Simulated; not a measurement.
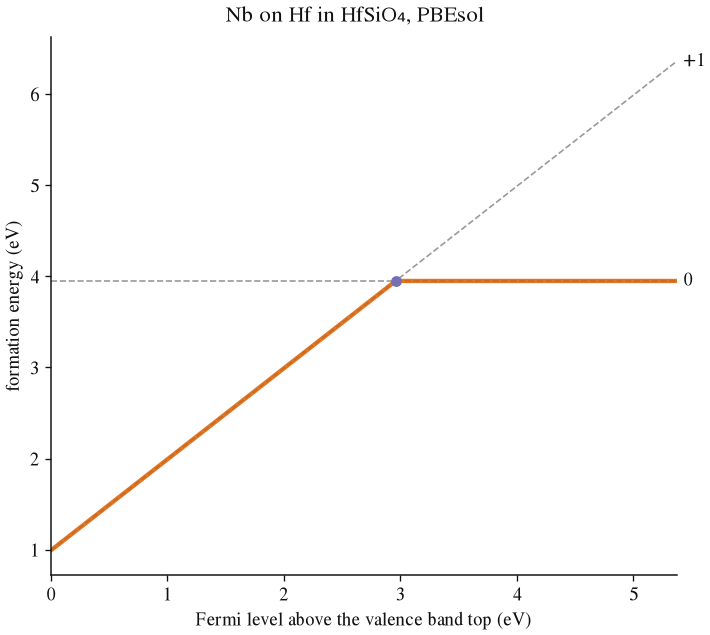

Plotted: formation energy of each charge state against the Fermi level for Nb on Hf in HfSiO₄. The thick line follows the lowest charge state; the axis spans the host's computed gap.

Cell as given: a = 5.528 Å, b = 5.528 Å, c = 5.528 Å, α = 106.93°, β = 106.93°, γ = 114.68°; 12 atoms.

Method: plane-wave DFT with PAW datasets, no spin-orbit coupling: charge states of a defect in a supercell, each relaxed, energies with the Fermi level at the host's valence band top, point-charge and alignment terms added, levels over that top; states with a carrier in a band of the host get no energy and no level, and a charge is named only where none of them lies lower; host gap over the whole zone. Level: PBEsol.

host atoms in supercell 36; wave cutoff 420 eV; k mesh 2×2×2; k shift (0, 0, 0) (mesh steps); xc grid 2; gaussian smearing 0.02 eV; start displacement 0 Å; electrons started on no chosen atoms; host gap 5.37 eV.

Question: At which Fermi levels does the stable charge change?

Answer: The stable charge changes at 2.96 eV (+1/0) above the valence band top.

Question: Which charge is stable in p-type, intrinsic and n-type conditions?

Answer: Of the charges run, the lowest is +1 at the valence band top, +1 at mid-gap and 0 at the conduction band bottom, 5.37 eV higher.

Question: What is the formation energy at mid-gap?

Answer: With the Fermi level at mid-gap the formation energy is 3.7 eV against the elements' standard states.

Keep in mind: no random start, atoms held to the supercell's symmetry; small supercell.

Wall-clock times with 36 atoms in the input: PBEsol single point, 7.7 s; PBEsol relaxation (2 runs), 23 to 50 s each. They ran on 8 threads of Arm Neoverse V1. Launch command: `dft run input.yaml --threads 8 --pin off --max-ram 16384MiB --backend cpu --events-out ev --progress --plain --runs-dir out`. This isn't a like-for-like benchmark. The machines were shared, so the times are rough. The program was a development build.
